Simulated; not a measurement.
## Mg$_{15}$O$_{16}$ (charge −2): nudged elastic band (part 3 of 3)

Continued. System: Mg$_{15}$O$_{16}$ (defect cell, 31 atoms in the cell, total charge −2). Method: DFT PBE, scalar-relativistic, plane waves, PAW, no spin polarisation; cutoff 420 eV, 2×2×2 k-mesh, Gaussian smearing of 0.02 eV. The structure derives from an entry of the Crystallography Open Database.

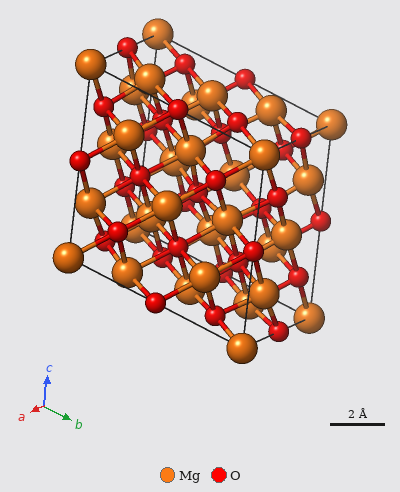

Figure 1. The input geometry (ball-and-stick view of the cell of the calculation, seen slightly off an axis).

The last band as extended XYZ (Å, eV, eV/Å):
```
31
Lattice="4.2537 -4.2537 4.2537 -4.2537 4.2537 4.2537 -4.2537 -4.2537 -4.2537" Properties=species:S:1:pos:R:3:forces:R:3 image=0 energy=-37959.95174
Mg   -2.0831    2.1269    4.2975   -0.0040   0.0000  -0.0040
Mg   -2.1706   -2.1269    4.2099    0.0040   0.0000   0.0040
Mg   -4.2537   -4.2099   -4.2975    0.0000  -0.0040   0.0040
Mg   -2.0831   -4.2975   -2.1269   -0.0040   0.0040   0.0000
Mg   -4.2537    2.1269    2.1269    0.0000   0.0000   0.0000
Mg    2.1706   -2.1269    4.2099   -0.0040   0.0000   0.0040
Mg    0.0000   -4.2975   -0.0438    0.0000   0.0040   0.0040
Mg    2.1706   -4.2099    2.1269   -0.0040  -0.0040   0.0000
Mg   -4.2537   -2.1269   -2.1269    0.0000   0.0000   0.0000
Mg    0.0000    0.0438    4.2975    0.0000  -0.0040  -0.0040
Mg   -2.1706   -2.1269    0.0438    0.0040   0.0000  -0.0040
Mg   -2.1706   -4.2099    2.1269    0.0040  -0.0040   0.0000
Mg    0.0000   -2.1269    2.1269    0.0000   0.0000   0.0000
Mg   -4.2537   -0.0438    0.0438    0.0000   0.0040  -0.0040
Mg   -2.1706   -0.0438    2.1269    0.0040   0.0040   0.0000
O     0.0000   -2.1269    0.0000    0.0000   0.0000   0.0000
O     2.0084   -2.1269    2.1269   -0.0111   0.0000   0.0000
O     0.0000   -6.3806    0.1184    0.0000   0.0000   0.0111
O    -2.1269    0.0000    0.0000    0.0000   0.0000   0.0000
O     0.0000    0.0000    2.1269    0.0000   0.0000   0.0000
O    -2.1269   -2.1269   -2.1269    0.0000   0.0000   0.0000
O     0.0000   -2.1269    4.2537    0.0000   0.0000   0.0000
O    -2.1269   -4.2537    0.0000    0.0000   0.0000   0.0000
O     0.0000   -4.2537    2.1269    0.0000   0.0000   0.0000
O    -2.1269    2.1269    2.1269    0.0000   0.0000   0.0000
O    -2.1269    0.0000    4.2537    0.0000   0.0000   0.0000
O    -4.2537   -2.1269   -0.1184    0.0000   0.0000  -0.0111
O     0.0000   -0.1184    6.3806    0.0000  -0.0111   0.0000
O    -2.0084   -2.1269    2.1269    0.0111   0.0000   0.0000
O    -6.3806    0.0000    0.0000    0.0000   0.0000   0.0000
O    -4.2537    0.1184    2.1269    0.0000   0.0111   0.0000
31
Lattice="4.2537 -4.2537 4.2537 -4.2537 4.2537 4.2537 -4.2537 -4.2537 -4.2537" Properties=species:S:1:pos:R:3:forces:R:3 image=1 energy=-37959.42604
Mg   -1.7668    2.1269    4.6138   -1.1215   0.0000  -1.1215
Mg   -2.1706   -2.1269    4.2099    0.0288   0.0000   0.0288
Mg   -4.2409   -4.2397   -4.3060   -0.0058   0.0332   0.0338
Mg   -2.1154   -4.2269   -2.0976    0.1348  -0.1365  -0.0040
Mg   -4.2301    2.1269    2.1505    0.0123   0.0000   0.0123
Mg    2.1937   -2.1269    4.2323    0.0334   0.0000  -0.0534
Mg    0.0128   -4.2677   -0.0523   -0.0058  -0.0332   0.0338
Mg    2.1383   -4.2805    2.1561    0.1348   0.1365  -0.0040
Mg   -4.2860   -2.1269   -2.1462    0.1202   0.0000   0.0589
Mg    0.0292   -0.0268    4.2651   -0.0040   0.1365   0.1348
Mg   -2.1482   -2.1269    0.0669   -0.0534   0.0000   0.0334
Mg   -2.1792   -4.2397    2.1396    0.0338   0.0332  -0.0058
Mg   -0.0194   -2.1269    2.0946    0.0589   0.0000   0.1202
Mg   -4.2245    0.0268    0.0114   -0.0040  -0.1365   0.1348
Mg   -2.1792   -0.0140    2.1396    0.0338  -0.0332  -0.0058
O    -0.0608   -2.1269    0.0002    0.1719   0.0000   0.0879
O     1.9833   -2.1269    2.2281    0.1750   0.0000  -0.2475
O     0.0244   -6.3806    0.1057    0.0093   0.0000   0.0375
O    -2.1264    0.0000    0.0004    0.0254   0.0000   0.0254
O    -0.0086    0.0000    2.1183    0.0477   0.0000   0.0477
O    -2.1299   -2.1269   -2.1480    0.0025   0.0000   0.0635
O    -0.0211   -2.1269    4.2507    0.0635   0.0000   0.0025
O    -2.1264   -4.2537    0.0004    0.0254   0.0000   0.0254
O    -0.0086   -4.2537    2.1183    0.0477   0.0000   0.0477
O    -2.1266    2.1269    2.0660    0.0879   0.0000   0.1719
O    -2.0963    0.0437    4.2843   -0.0259  -0.0107  -0.0259
O    -4.1525   -2.1269   -0.1436   -0.2475   0.0000   0.1750
O    -0.0146   -0.1035    6.3659    0.1045  -0.1554   0.1045
O    -2.0211   -2.1269    2.1512    0.0375   0.0000   0.0093
O    -6.3500   -0.0437    0.0306   -0.0259   0.0107  -0.0259
O    -4.2683    0.1035    2.1122    0.1045   0.1554   0.1045
31
Lattice="4.2537 -4.2537 4.2537 -4.2537 4.2537 4.2537 -4.2537 -4.2537 -4.2537" Properties=species:S:1:pos:R:3:forces:R:3 image=2 energy=-37958.38103
Mg   -1.4226    2.1269    4.9580   -1.3077   0.0000  -1.3077
Mg   -2.1660   -2.1269    4.2146    0.0315   0.0000   0.0315
Mg   -4.2291   -4.2508   -4.3034   -0.0167   0.0087   0.0084
Mg   -2.1434   -4.1865   -2.0862    0.1211  -0.0588   0.0547
Mg   -4.2243    2.1269    2.1563    0.0173   0.0000   0.0173
Mg    2.1988   -2.1269    4.2593    0.0645   0.0000  -0.0177
Mg    0.0246   -4.2566   -0.0497   -0.0167  -0.0087   0.0084
Mg    2.1104   -4.3210    2.1675    0.1211   0.0588   0.0547
Mg   -4.3103   -2.1269   -2.1521    0.0888   0.0000   0.0317
Mg    0.0407   -0.0673    4.2372    0.0547   0.0588   0.1211
Mg   -2.1213   -2.1269    0.0719   -0.0177   0.0000   0.0645
Mg   -2.1766   -4.2508    2.1515    0.0084   0.0087  -0.0167
Mg   -0.0252   -2.1269    2.0702    0.0317   0.0000   0.0888
Mg   -4.2130    0.0673   -0.0165    0.0547  -0.0588   0.1211
Mg   -2.1766   -0.0029    2.1515    0.0084  -0.0087  -0.0167
O    -0.0975   -2.1269   -0.0149    0.0861   0.0000   0.0864
O     1.9422   -2.1269    2.3115    0.1558   0.0000  -0.0799
O     0.0308   -6.3806    0.1048    0.0539   0.0000   0.0312
O    -2.1227    0.0000    0.0042    0.0203   0.0000   0.0203
O    -0.0106    0.0000    2.1163    0.0428   0.0000   0.0428
O    -2.1206   -2.1269   -2.1544   -0.0186   0.0000   0.0213
O    -0.0275   -2.1269    4.2600    0.0213   0.0000  -0.0186
O    -2.1227   -4.2537    0.0042    0.0203   0.0000   0.0203
O    -0.0106   -4.2537    2.1163    0.0428   0.0000   0.0428
O    -2.1418    2.1269    2.0294    0.0864   0.0000   0.0861
O    -2.0780    0.0444    4.3026    0.0313   0.1594   0.0313
O    -4.0690   -2.1269   -0.1846   -0.0799   0.0000   0.1558
O    -0.0332   -0.0572    6.3474    0.1158  -0.2218   0.1158
O    -2.0221   -2.1269    2.1577    0.0312   0.0000   0.0539
O    -6.3317   -0.0444    0.0489    0.0313  -0.1594   0.0313
O    -4.2869    0.0572    2.0937    0.1158   0.2218   0.1158
31
Lattice="4.2537 -4.2537 4.2537 -4.2537 4.2537 4.2537 -4.2537 -4.2537 -4.2537" Properties=species:S:1:pos:R:3:forces:R:3 image=3 energy=-37957.79349
Mg   -1.0634    2.1269    5.3171    0.0000   0.0000   0.0000
Mg   -2.1600   -2.1269    4.2206    0.0152   0.0000   0.0152
Mg   -4.2150   -4.2537   -4.2924   -0.0084   0.0000   0.0084
Mg   -2.1630   -4.1717   -2.0907    0.0059  -0.0040  -0.0059
Mg   -4.2206    2.1269    2.1600   -0.0152   0.0000  -0.0152
Mg    2.1965   -2.1269    4.2756    0.0090   0.0000  -0.0011
Mg    0.0387   -4.2537   -0.0387   -0.0084   0.0000   0.0084
Mg    2.0907   -4.3357    2.1630    0.0059   0.0040  -0.0059
Mg   -4.3234   -2.1269   -2.1487   -0.0090   0.0000   0.0011
Mg    0.0362   -0.0820    4.2176   -0.0059   0.0040   0.0059
Mg   -2.1050   -2.1269    0.0697   -0.0011   0.0000   0.0090
Mg   -2.1655   -4.2537    2.1655    0.0084   0.0000  -0.0084
Mg   -0.0219   -2.1269    2.0572    0.0011   0.0000  -0.0090
Mg   -4.2176    0.0820   -0.0362   -0.0059  -0.0040   0.0059
Mg   -2.1655    0.0000    2.1655    0.0084   0.0000  -0.0084
O    -0.1057   -2.1269   -0.0273    0.0128   0.0000  -0.0010
O     1.9132   -2.1269    2.3405    0.0164   0.0000  -0.0164
O     0.0273   -6.3806    0.1057    0.0010   0.0000  -0.0128
O    -2.1180    0.0000    0.0089   -0.0067   0.0000  -0.0067
O    -0.0089    0.0000    2.1180    0.0067   0.0000   0.0067
O    -2.1064   -2.1269   -2.1473   -0.0077   0.0000   0.0077
O    -0.0204   -2.1269    4.2741    0.0077   0.0000  -0.0077
O    -2.1180   -4.2537    0.0089   -0.0067   0.0000  -0.0067
O    -0.0089   -4.2537    2.1180    0.0067   0.0000   0.0067
O    -2.1541    2.1269    2.0212   -0.0010   0.0000   0.0128
O    -2.0779    0.0009    4.3026   -0.0194  -0.0011  -0.0194
O    -4.0401   -2.1269   -0.2136   -0.0164   0.0000   0.0164
O    -0.0489    0.0009    6.3316    0.0194  -0.0011   0.0194
O    -2.0212   -2.1269    2.1541   -0.0128   0.0000   0.0010
O    -6.3316   -0.0009    0.0489   -0.0194   0.0011  -0.0194
O    -4.3026   -0.0009    2.0779    0.0194   0.0011   0.0194
31
Lattice="4.2537 -4.2537 4.2537 -4.2537 4.2537 4.2537 -4.2537 -4.2537 -4.2537" Properties=species:S:1:pos:R:3:forces:R:3 image=4 energy=-37958.38103
Mg   -0.7043    2.1269    5.6763    1.3077   0.0000   1.3077
Mg   -2.1563   -2.1269    4.2243   -0.0173   0.0000  -0.0173
Mg   -4.2040   -4.2566   -4.2783   -0.0084  -0.0087   0.0167
Mg   -2.1675   -4.1865   -2.1104   -0.0547  -0.0588  -0.1211
Mg   -4.2146    2.1269    2.1660   -0.0315   0.0000  -0.0315
Mg    2.1835   -2.1269    4.2789   -0.0888   0.0000  -0.0317
Mg    0.0497   -4.2508   -0.0246   -0.0084   0.0087   0.0167
Mg    2.0862   -4.3210    2.1434   -0.0547   0.0588  -0.1211
Mg   -4.3256   -2.1269   -2.1324   -0.0645   0.0000   0.0177
Mg    0.0165   -0.0673    4.2130   -0.1211   0.0588  -0.0547
Mg   -2.1016   -2.1269    0.0566   -0.0317   0.0000  -0.0888
Mg   -2.1515   -4.2566    2.1766    0.0167  -0.0087  -0.0084
Mg   -0.0056   -2.1269    2.0549    0.0177   0.0000  -0.0645
Mg   -4.2372    0.0673   -0.0407   -0.1211  -0.0588  -0.0547
Mg   -2.1515    0.0029    2.1766    0.0167   0.0087  -0.0084
O    -0.1048   -2.1269   -0.0308   -0.0312   0.0000  -0.0539
O     1.9422   -2.1269    2.3115    0.0799   0.0000  -0.1558
O     0.0149   -6.3806    0.0975   -0.0864   0.0000  -0.0861
O    -2.1163    0.0000    0.0106   -0.0428   0.0000  -0.0428
O    -0.0042    0.0000    2.1227   -0.0203   0.0000  -0.0203
O    -2.0993   -2.1269   -2.1331   -0.0213   0.0000   0.0186
O    -0.0063   -2.1269    4.2812    0.0186   0.0000  -0.0213
O    -2.1163   -4.2537    0.0106   -0.0428   0.0000  -0.0428
O    -0.0042   -4.2537    2.1227   -0.0203   0.0000  -0.0203
O    -2.1577    2.1269    2.0221   -0.0539   0.0000  -0.0312
O    -2.0937   -0.0572    4.2869   -0.1158  -0.2218  -0.1158
O    -4.0691   -2.1269   -0.1847   -0.1558   0.0000   0.0799
O    -0.0489    0.0444    6.3317   -0.0313   0.1594  -0.0313
O    -2.0294   -2.1269    2.1418   -0.0861   0.0000  -0.0864
O    -6.3474    0.0572    0.0332   -0.1158   0.2218  -0.1158
O    -4.3026   -0.0444    2.0780   -0.0313  -0.1594  -0.0313
31
Lattice="4.2537 -4.2537 4.2537 -4.2537 4.2537 4.2537 -4.2537 -4.2537 -4.2537" Properties=species:S:1:pos:R:3:forces:R:3 image=5 energy=-37959.42604
Mg   -0.3601    2.1269    6.0205    1.1215   0.0000   1.1215
Mg   -2.1505   -2.1269    4.2301   -0.0123   0.0000  -0.0123
Mg   -4.2014   -4.2677   -4.2665   -0.0338  -0.0332   0.0058
Mg   -2.1561   -4.2269   -2.1383    0.0040  -0.1365  -0.1348
Mg   -4.2099    2.1269    2.1706   -0.0288   0.0000  -0.0288
Mg    2.1591   -2.1269    4.2731   -0.1202   0.0000  -0.0589
Mg    0.0523   -4.2397   -0.0128   -0.0338   0.0332   0.0058
Mg    2.0976   -4.2805    2.1154    0.0040   0.1365  -0.1348
Mg   -4.3206   -2.1269   -2.1055   -0.0334   0.0000   0.0534
Mg   -0.0114   -0.0268    4.2245   -0.1348   0.1365   0.0040
Mg   -2.1075   -2.1269    0.0323   -0.0589   0.0000  -0.1202
Mg   -2.1396   -4.2677    2.1792    0.0058  -0.0332  -0.0338
Mg    0.0214   -2.1269    2.0600    0.0534   0.0000  -0.0334
Mg   -4.2651    0.0268   -0.0292   -0.1348  -0.1365   0.0040
Mg   -2.1396    0.0140    2.1792    0.0058   0.0332  -0.0338
O    -0.1057   -2.1269   -0.0244   -0.0375   0.0000  -0.0093
O     2.0256   -2.1269    2.2704    0.2475   0.0000  -0.1750
O    -0.0002   -6.3806    0.0608   -0.0879   0.0000  -0.1719
O    -2.1183    0.0000    0.0086   -0.0477   0.0000  -0.0477
O    -0.0004    0.0000    2.1264   -0.0254   0.0000  -0.0254
O    -2.1057   -2.1269   -2.1238   -0.0635   0.0000  -0.0025
O     0.0030   -2.1269    4.2748   -0.0025   0.0000  -0.0635
O    -2.1183   -4.2537    0.0086   -0.0477   0.0000  -0.0477
O    -0.0004   -4.2537    2.1264   -0.0254   0.0000  -0.0254
O    -2.1512    2.1269    2.0211   -0.0093   0.0000  -0.0375
O    -2.1122   -0.1035    4.2683   -0.1045  -0.1554  -0.1045
O    -4.1101   -2.1269   -0.1013   -0.1750   0.0000   0.2475
O    -0.0306    0.0437    6.3500    0.0259  -0.0107   0.0259
O    -2.0660   -2.1269    2.1266   -0.1719   0.0000  -0.0879
O    -6.3659    0.1035    0.0146   -0.1045   0.1554  -0.1045
O    -4.2843   -0.0437    2.0963    0.0259   0.0107   0.0259
31
Lattice="4.2537 -4.2537 4.2537 -4.2537 4.2537 4.2537 -4.2537 -4.2537 -4.2537" Properties=species:S:1:pos:R:3:forces:R:3 image=6 energy=-37959.95174
Mg   -0.0438    2.1269    6.3368    0.0040   0.0000   0.0040
Mg   -2.1269   -2.1269    4.2537    0.0000   0.0000   0.0000
Mg   -4.2099   -4.2975   -4.2537   -0.0040   0.0040   0.0000
Mg   -2.1269   -4.2975   -2.1706    0.0000   0.0040   0.0040
Mg   -4.2099    2.1269    2.1706   -0.0040   0.0000  -0.0040
Mg    2.1269   -2.1269    4.2537    0.0000   0.0000   0.0000
Mg    0.0438   -4.2099    0.0000   -0.0040  -0.0040   0.0000
Mg    2.1269   -4.2099    2.0831    0.0000  -0.0040   0.0040
Mg   -4.2975   -2.1269   -2.0831    0.0040   0.0000  -0.0040
Mg   -0.0438    0.0438    4.2537    0.0040  -0.0040   0.0000
Mg   -2.1269   -2.1269    0.0000    0.0000   0.0000   0.0000
Mg   -2.1269   -4.2975    2.1706    0.0000   0.0040  -0.0040
Mg    0.0438   -2.1269    2.0831   -0.0040   0.0000   0.0040
Mg   -4.2975   -0.0438    0.0000    0.0040   0.0040   0.0000
Mg   -2.1269    0.0438    2.1706    0.0000  -0.0040  -0.0040
O    -0.1184   -2.1269    0.0000   -0.0112   0.0000   0.0000
O     2.1269   -2.1269    2.2453    0.0000   0.0000   0.0112
O     0.0000   -6.3806    0.0000    0.0000   0.0000   0.0000
O    -2.1269    0.0000    0.0000    0.0000   0.0000   0.0000
O     0.0000    0.0000    2.1269    0.0000   0.0000   0.0000
O    -2.1269   -2.1269   -2.1269    0.0000   0.0000   0.0000
O     0.0000   -2.1269    4.2537    0.0000   0.0000   0.0000
O    -2.1269   -4.2537    0.0000    0.0000   0.0000   0.0000
O     0.0000   -4.2537    2.1269    0.0000   0.0000   0.0000
O    -2.1269    2.1269    2.0084    0.0000   0.0000  -0.0112
O    -2.1269   -0.1184    4.2537    0.0000  -0.0112   0.0000
O    -4.1353   -2.1269    0.0000    0.0112   0.0000   0.0000
O     0.0000    0.0000    6.3806    0.0000   0.0000   0.0000
O    -2.1269   -2.1269    2.1269    0.0000   0.0000   0.0000
O    -6.3806    0.1184    0.0000    0.0000   0.0112   0.0000
O    -4.2537    0.0000    2.1269    0.0000   0.0000   0.0000
```

The PBE path search behind this (31 atoms in its input) needed 3.5 min of wall time on 4 threads of Intel Xeon Platinum 8259CL (Skylake/Cascade Lake), with a peak memory of 1.7 GiB. Launch command: `dft run input.yaml --threads 4 --pin off --max-ram 10240MiB --backend cpu --events-out ev --progress --plain --runs-dir out`. The host was shared, and the program was a development build.
